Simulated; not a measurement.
```xyz
24
Lattice="-4.9818 -4.9818 0.0000 -4.9818 4.9818 0.0000 0.0000 0.0000 -7.3354" Properties=species:S:1:pos:R:3 pbc="T T T"
Nb   -2.4909   -2.4909   -3.6677
Si   -4.9818    0.0000   -0.1140
Si   -2.4909    2.4909   -3.6677
Si    0.0000    0.0000   -7.2214
Si   -2.4320    0.0979   -1.7314
Si   -4.8839    2.4320   -5.6040
Si   -7.5315   -0.0979   -1.7314
Si   -5.0796   -2.4320   -5.6040
O    -1.8037   -1.1379   -2.6387
O    -4.4042    1.2426   -6.5769
O    -7.0292   -1.2523   -2.7299
O    -4.4446   -3.7283   -6.3371
O    -1.2426    0.5776   -0.7586
O    -3.7295    2.9343   -4.6055
O    -6.2352    0.5372   -0.9983
O    -3.8438   -1.8037   -4.6967
O    -3.7283   -0.5372   -0.9983
O    -6.1197    1.8037   -4.6967
O    -8.7209   -0.5776   -0.7586
O    -6.2340   -2.9343   -4.6055
O    -2.9343    1.2523   -2.7299
O    -5.5189    3.7283   -6.3371
O    -8.1598    1.1379   -2.6387
O    -5.5593   -1.2426   -6.5769
```

These are results of DFT PBEsol, scalar-relativistic, plane waves, PAW, not measurements.

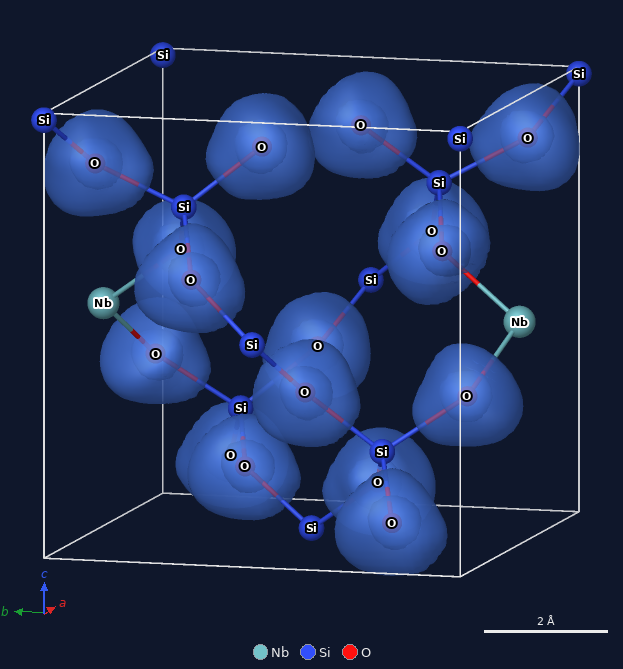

NbSi7O16 (cell charge +1, with a compensating background) (cell with a defect). Isosurface of the ELF at 0.75 (blue), seen at an oblique angle. Only the valence region is drawn (cores and ρ < 0.01 e/Å³ removed). Sticks mark near contacts.

In a PAW calculation such maps are meaningful between the atoms, not at the nuclei.

Q: Describe the localisation domains.

A: The surface consists of 16 regions on O in which the atom's valence shell and bonds are merged, counted in one cell of 24 atoms. Regions shared between cells count once. Along the contacts the grid gives the following. Si–O (1.61 Å): the ELF peaks at about 0.85 between the atoms; a short, strongly polar bond. Nb–O (1.83 Å): the ELF peaks at about 0.80 in the valence shell of O, 0.6 Å from its nucleus, and drops to about 0.30 between the two atoms (no shared electron pair shows on this line).

Q: Does the calculation make it a metal, or give it a gap?

A: It is gapped, with a Kohn–Sham gap of 4.5 eV on the k-point mesh, an upper bound to the gap of this method.

Run time: the PBEsol relaxation behind this (24 atoms in its input) took 6.2 s of wall time on 8 threads of Arm Neoverse V2, with a peak memory of 0.55 GiB. Launch command: `dft run input.yaml --threads 8 --pin off --max-ram 16384MiB --backend cpu --events-out ev --progress --plain --runs-dir out`. The host was shared, so the time is rough. The program was a development build.
